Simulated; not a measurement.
Li: single-point calculation

System: Li (slab, 7 atoms in the cell).
Method: DFT PBE, scalar-relativistic, plane waves, PAW, no spin polarisation.

The structure derives from an entry of the Crystallography Open Database. It belongs to a series of runs on one base structure; here: clean surface. Figures and captions count atoms from 1; the log counts them from 0 in places.

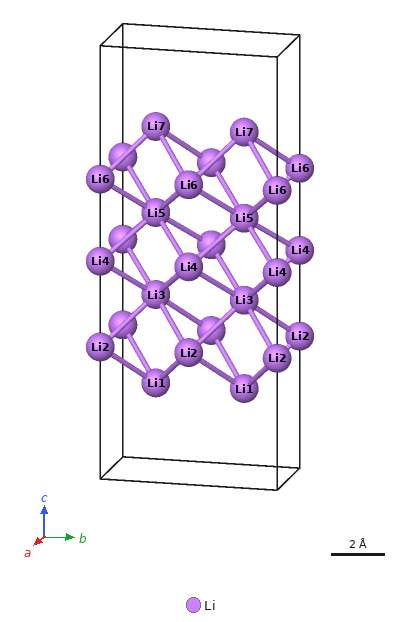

**Figure 1.** The input geometry (ball-and-stick view of the 1 × 2 repeat of the cell, with the vacuum cut short, seen slightly off an axis; atoms are numbered from 1 in the order of the input).

Key numbers:

```csv
quantity,value
outcome,converged
electrons treated,21
free energy,−1432.0890 eV
"work function, top face",3.00 eV
"work function, bottom face",3.00 eV
Fermi energy,−1.373 eV
gap on the k-point mesh,none (metallic)
work function (upper face),3.00 eV
largest force (length of the vector),0.090 eV/Å
hardware,"4 threads of Intel Xeon (Sapphire Rapids), 192 GiB of memory available, shared host"
wall time,38 s (CPU time 2.4 min)
peak memory,1.1 GiB
```

Remarks:

Notes on the run: the exchange-correlation potential is rough where the density is thin.

Input file:
```yaml
crystal:
  lattice:
    - [3.5, 0.0, 0.0]
    - [0.0, 3.5, 0.0]
    - [0.0, 0.0, 30.50000021]
  atoms:
    - { symbol: Li, position: [0.5, 0.5, 0.3278688502] }
    - { symbol: Li, position: [0.0, 0.0, 0.3852459001] }
    - { symbol: Li, position: [0.5, 0.5, 0.4426229501] }
    - { symbol: Li, position: [0.0, 0.0, 0.4965713826] }
    - { symbol: Li, position: [0.5, 0.5, 0.5491149086] }
    - { symbol: Li, position: [0.0, 0.0, 0.6031893915] }
    - { symbol: Li, position: [0.5, 0.5, 0.6608630521] }
basis:
  ecutwfc: 420
  fft_grid_basis: typed
kpoints:
  mp_grid: { grid: [30, 30, 1] }
hamiltonian:
  xc: pbe
scf:
  occupations: { method: gaussian, width: 0.1 }
output:
  forces: true
  eigenvalues: true
  band_densities:
    - { e_range: [-2.0, -1.0] }
    - { e_range: [-1.0, -0.5] }
    - { e_range: [-0.5, -0.25] }
    - { e_range: [-0.25, 0.0] }
    - { e_range: [0.0, 0.25] }
    - { e_range: [0.25, 0.5] }
    - { e_range: [0.5, 1.0] }
    - { e_range: [1.0, 1.5] }
  band_residual_tolerance: 1.0e-05
  write_potential: true
  elf: true
  write_density: true
  volumetric_format: npy
efield:
  axis: 3
  dipole_correction: true
  ramp_width: 0.04
checkpoint:
  read: start.run
  write: ck
  compress: false
  write_wavefunctions: false
  write_every: 100000
```

Launched with:
```bash
dft run input.yaml --threads 4 --pin off --max-ram 5898MiB --backend cpu --events-out ev --progress --plain --runs-dir out
```

Log:
```
Engine: dft, x86_64-unknown-linux-gnu
Pseudopotentials: kind: paw
Pseudopotential: Li, paw, valence charge 3, recommended cutoff 420 eV (normal), Li.paw
Functional definition: PBE
  parameter kappa = 0.804
  parameter beta = 0.06672455060314922
  exchange = pbe_x(kappa = kappa, mu = beta*pi^2/3)
  correlation = pbe_c(beta = beta)
Crystal: 7 atoms, lattice volume = 373.625 Å³
Basis set: ecut = 420 eV, 7257 PW (Γ), exchange–correlation on 48×48×432 points (8 copies of the dense FFT grid, shifted against one another)
Bands: 18, of which v1, the nominal top of the filled ones, is band 11 counted from 1 (10 counted from 0)
Symmetry: 8 space group operations
Space group: P4mm (ITA 99), of the structure as read, at distance tolerance 7.2e-5 Å
k-points: 136 of 900
Non-local potential: Li, projectors of the file, l = 0: 3, l = 1: 2, l = 2: 1
PAW form: soft (Blöchl's): semilocal exchange-correlation on the pseudo side does not see the compensation charge
PAW one-centre angular grid: Li, 110 points (default); XC on 64 Gauss nodes
Initial density: read from a saved state, or passed on in memory by an earlier SCF of this step, an earlier step, the calling program or the single point that the run made first
Stability of the state it starts from, as read at its close in the unpolarized treatment: not read negative (Ritz values of 1 − χ₀K, real part plus size of imaginary part, from 0.95 to 0.97, by its mixing steps under the symmetry group of the SCF that read it)
Initial wavefunctions: pseudopotential atomic-orbital guess
Functional: x = pbe(κ = 0.804, μ = 0.2195149727645171), c = pbe(β = 0.06672455060314922)
iter 1 solved again at ethr=7.20e-5 eV; its pass at ethr=3.10e-3 eV (dr2=1.51e-2 eV) is discarded
SCF iter   1: F=—  HF=-1432.090498 eV  |F-HF|=—  |Δ(HF+E_count)|=         —  Δρ=4.59e-4  dr2=1.60e-2  ethr=7.20e-5  p=0.000 e·Å  D=1.29e-4 V/Å  ΔV_dip=-0.00 eV  dr2_dipole=6.58e-4  V_vac-E_F(+/−)=3.06/3.07 eV  ⟨swp⟩=1.2  Hψ=20813  notcnv=0
efield: sawtooth ramp at fractional position 0.9800 (handed on by an earlier solve), width 0.0400; the density the first Hamiltonian is built on has a dipole p = 0.000 e·Å; the dipole correction subtracts the counter field D = 1.29e-4 V/Å, which shifts the + side's vacuum level by -0.00 eV against the − side's; the planar-averaged density in the ramp window peaks in size at 1.4e-6 e/Å³
preconditioner: auto → LDOS  [metal: Δε(μ)=0.001 eV  Ē_g=3.492 eV  σ=0.100 eV  W_gap=0.00  n_scr=16 (ndim 8)  ℏωp=5.1 eV  f_vac=0.514  D(μ)=3.96/eV (n_scr^D=12)  β→1.0]
SCF iter   2: F=—  HF=-1432.088940 eV  |F-HF|=—  |Δ(HF+E_count)|=   1.56e-3  Δρ=1.52e-4  dr2=2.23e-4  ethr=7.20e-5  p=0.000 e·Å  D=1.89e-4 V/Å  ΔV_dip=-0.01 eV  dr2_dipole=4.72e-6  V_vac-E_F(+/−)=3.03/3.03 eV  ⟨swp⟩=1.2  Hψ=2480  notcnv=0
SCF iter   3: F=—  HF=-1432.089058 eV  |F-HF|=—  |Δ(HF+E_count)|=   1.18e-4  Δρ=4.00e-5  dr2=4.23e-5  ethr=1.06e-6  p=0.000 e·Å  D=2.00e-4 V/Å  ΔV_dip=-0.01 eV  dr2_dipole=1.34e-7  V_vac-E_F(+/−)=3.01/3.02 eV  ⟨swp⟩=1.8  Hψ=2788  notcnv=0
SCF iter   4: F=—  HF=-1432.088994 eV  |F-HF|=—  |Δ(HF+E_count)|=   6.39e-5  Δρ=8.59e-6  dr2=2.68e-6  ethr=2.01e-7  p=0.000 e·Å  D=1.91e-4 V/Å  ΔV_dip=-0.01 eV  dr2_dipole=1.98e-8  V_vac-E_F(+/−)=3.00/3.01 eV  ⟨swp⟩=1.8  Hψ=2652  notcnv=0
SCF iter   5: F=-1432.088995 eV  HF=-1432.088995 eV  |F-HF|=6.38e-8  |Δ(HF+E_count)|=   9.26e-7  Δρ=2.36e-6  dr2=6.17e-8  ethr=4.76e-10  p=0.000 e·Å  D=1.88e-4 V/Å  ΔV_dip=-0.01 eV  dr2_dipole=3.57e-10  V_vac-E_F(+/−)=3.00/3.00 eV  ⟨swp⟩=17.4  Hψ=22212  notcnv=0
SCF 1 converged in 5 iterations: F = -1432.088995 eV  dr2 = 6.17e-8
  greatest PAW one-centre occupation: 1.000 electrons in one spin orbital (limit 2), on the Li atom at site 6 (counted from 0), in its partial waves of l = 0
WARN: The output density's exchange-correlation potential varies sharply where the density is thin. Do not read a vacuum level from v_tot or v_xc, or from such a field of the output density. On a cell that repeats whose density bears no net charge and no dipole along the vacuum's axis use v_es (v_loc + v_h of the components); under efield.dipole_correction with no amplitude use v_es + v_field, which holds any external_charges[].barrier, or the levels of the report's work_function block, which leave it out; under a non-zero efield.amplitude the vacuum is tilted and has no level; on a cell that repeats and bears such a dipole with no correction it is tilted too, and efield.dipole_correction with no amplitude gives each side of its ramp a level where efield: is served; in a cell that repeats whose density bears a net charge (total_charge, or a fill off its count) it is curved and has none; of a slab under crystal.periodic whose density bears no net charge use v_es, which has a level on each side, short of where the two are joined; of another it falls or rises all the way out and has none; of a slab beside external_charges read slab_vacuum_level instead, which it has where they leave it neutral. The grid or the basis barely resolves most such structure, and the values can differ between equally converged runs; as a rule a tighter scf.convergence.dr2_threshold does not remove it. Where the density itself ripples (under the LDA too) a higher basis.ecutwfc lessens it. The files hold the spikes' plane waves up to the density's cutoff. Files: v_tot_of_output_density and the like, and their columns of v_z.tsv (output.write_potential); v_xc_of_output_density and the like, and their columns of v_comp_z.tsv (output.write_potential_components). Measured: with its Gaussian average of σ = 0.25 Å subtracted twice, the exchange-correlation potential is over 0.1 eV at 226 of the grid points where the equally averaged density (valence and model cores) is under 1e-3 e/Å³, and 0.342 eV at the most among them, at an averaged density of 3.5e-9 e/Å³. The input density's (outcome.potential() and, of a run that writes arrays, v_tot and v_xc) is over 0.1 eV, so measured, at 37 points of its own thin density, 0.289 eV at the most. See output.write_potential in the manual, Limitations
SCF converged after 5 iterations
Free energy (F): -1432.088995 eV
Harris-Foulkes:  -1432.088995 eV  (|F-HF|=6.38e-8)
Internal energy: -1432.069295 eV  (E = F + TS)
E sigma→0 (E₀):  -1432.079145 eV
Entropy (-TS):   -0.019699 eV (-2.814 meV/atom)
Fermi energy:    -1.373209 eV
Dipole field:    D = 0.000169 V/Å  (p = 0.000349 e·Å, saw-weighted, corrected)
Work function:   Φ+ = 2.9980 eV   Φ− = 3.0031 eV
Levels:          The Fermi level and band energies are counted from a zero that moves with the ramp; work functions are not
--- Per-component energies (eV) ---
  E_band       = -692.775979
  E_kinetic    = 146.465997
  E_local      = -7220.935462  (includes V_loc(G=0)·N_el)
  E_nonlocal   = -232.898207
  E_hartree    = 3395.963402
  E_xc         = -69.121382
  E_vxc        = -88.933817  (∫ρ·V_xc dr)
  E_paw        = -146.998724  (= ΣΔE_a)
  E_vpaw       = -88.391970  (= ΣTr[D̂ρ^β])
  E_aug_tail   = 0.000098  (compensation charges beyond the density's cutoff)
  E_efield     = 0.000000  (sawtooth field / dipole correction)
  E_vefield    = 0.000534  (∫n·V_field dr)
  E_ewald      = 2695.454981
  E_smearing   = -0.019699  (= −TS)
  E_closure    = 0.000000  (closes the sum)
  Σ components = -1432.088995   (vs F -1432.088995, Δ=0.00e0)
--- Forces (eV/Å), atoms counted from 1 ---
  atom   1  Li    -0.00000000     0.00000000    -0.00207931
  atom   2  Li    -0.00000000     0.00000000     0.07346418
  atom   3  Li     0.00000000     0.00000000    -0.09007079
  atom   4  Li     0.00000000     0.00000000    -0.03458882
  atom   5  Li    -0.00000000     0.00000000     0.06261764
  atom   6  Li    -0.00000000     0.00000000    -0.00311411
  atom   7  Li    -0.00000000     0.00000000    -0.00622260
  max |Σ_I F_I| component: 6.19e-6 eV/Å
--- Band table (eV; the first three rows and the last of 136) ---
  k-point 0: bands = ["-48.7163", "-48.7153", "-47.9717", "-47.9269", "-47.9239", "-47.8659", "-47.8404", "-4.7976", "-4.3312", "-3.6040", "-2.6248", "-1.5714", "-0.5256", "0.5980", "1.4961", "1.5851", "2.3873", "2.5746"]
  k-point 1: bands = ["-48.7163", "-48.7153", "-47.9717", "-47.9269", "-47.9239", "-47.8658", "-47.8404", "-4.7874", "-4.3209", "-3.5937", "-2.6145", "-1.5609", "-0.5150", "0.6081", "1.5074", "1.5978", "2.3984", "2.5823"]
  k-point 2: bands = ["-48.7163", "-48.7152", "-47.9717", "-47.9269", "-47.9238", "-47.8657", "-47.8405", "-4.7569", "-4.2901", "-3.5629", "-2.5836", "-1.5295", "-0.4834", "0.6379", "1.5408", "1.6355", "2.4288", "2.6020"]
  k-point 135: bands = ["-48.7141", "-48.7130", "-47.9685", "-47.9246", "-47.9204", "-47.8612", "-47.8423", "-1.0942", "-1.0942", "-0.4503", "-0.4503", "0.4554", "0.4554", "1.6336", "1.6904", "1.6987", "1.7681", "1.7681"]
--- Band densities, each state counted as filled ---
  window                                       electrons  max residual (eV)  cut levels
  e_range: [-2, -1]                             2.215556             3.4e-9           0
  e_range: [-1, -0.5]                           1.422222             4.1e-9           0
  e_range: [-0.5, -0.25]                        0.728889             3.5e-9           0
  e_range: [-0.25, 0]                           0.851111             6.3e-9           0
  e_range: [0, 0.25]                            1.000000             3.2e-6           0
  e_range: [0.25, 0.5]                          1.084444             3.4e-6           0
  e_range: [0.5, 1]                             1.953333             3.5e-6           0
  e_range: [1, 1.5]                             1.564444             3.4e-6           0
```

File band_densities.tsv:
```
# window	n_electrons	max_residual_ev	n_cut_levels
# fermi_ev = -1.373209
# range_zeros_ev = -1.373209
# range_zeros_ev: from where a range's energies are measured, in spin up and in spin down where the run solves two channels
e_range_-2_-1	2.215556	3.425e-9	0
e_range_-1_-0.5	1.422222	4.066e-9	0
e_range_-0.5_-0.25	0.728889	3.481e-9	0
e_range_-0.25_0	0.851111	6.251e-9	0
e_range_0_0.25	1.000000	3.230e-6	0
e_range_0.25_0.5	1.084444	3.444e-6	0
e_range_0.5_1	1.953333	3.463e-6	0
e_range_1_1.5	1.564444	3.395e-6	0
```

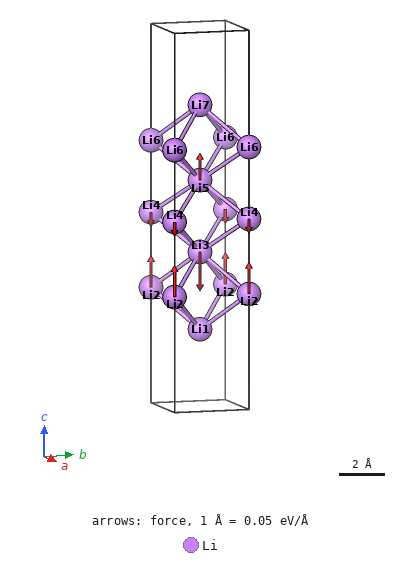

**Figure 2.** Forces on the atoms as red arrows (ball-and-stick view of the cell of the calculation, with the vacuum cut short, seen slightly off an axis; atoms are numbered from 1 in the order of the input); the smallest are left out. The largest act on Li3 (0.09 eV/Å); Li2 (0.07 eV/Å); Li5 (0.06 eV/Å); Li4 (0.03 eV/Å). The geometry is not a stationary point of this energy.

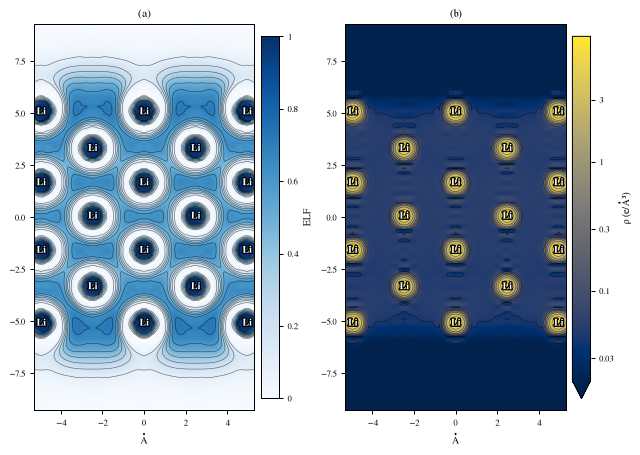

**Figure 3.** (a) ELF; (b) valence charge density (pseudo) on the (11̄0) plane of the calculation cell, a cut from vacuum to vacuum. Atoms in the plane: Li. Li–Li (2.95 Å): ρ is about 0.05 e/Å³ halfway; the ELF is about 0.50 at the midpoint, which marks nearly free electrons, as in a simple metal. Li–Li (3.03 Å): ρ is about 0.05 e/Å³ halfway; the ELF is about 0.50 at the midpoint (metallic bonding. The density dies away to nearly zero in the vacuum. The strong features right at Li lie inside the PAW spheres (semicore, d or f shells) and say nothing about bonding. The plotted fields are those of the smooth pseudo-waves, so they aren't physical inside the PAW spheres.

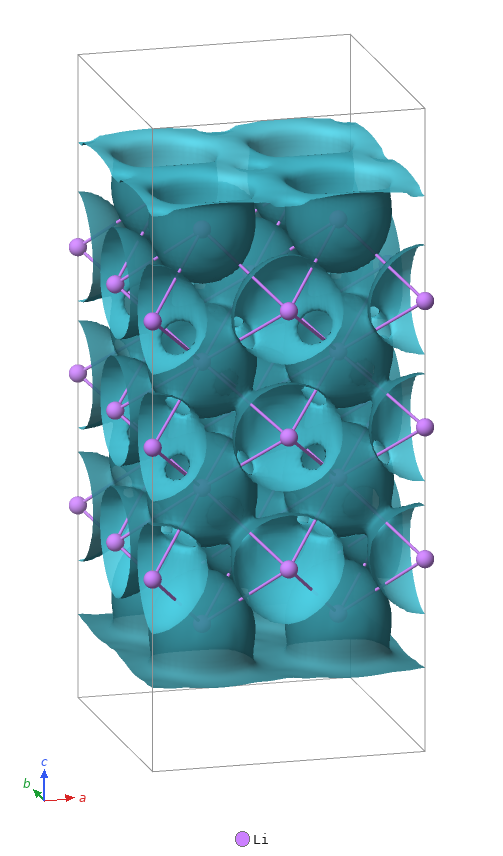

**Figure 4.** Isosurface of the ELF at 0.55 (cyan), seen slightly off an axis. Only the valence region is drawn (cores and ρ < 0.01 e/Å³ removed). Sticks mark near contacts. The ELF exceeds this value in sheets that run through the cell in two directions, counted in one cell of 7 atoms. Counts are for one cell; the picture repeats the cell along the surface.  Values along some short contacts: Li–Li (2.95 Å): the ELF is about 0.50 at the midpoint, as expected for nearly free electrons, as in a simple metal.
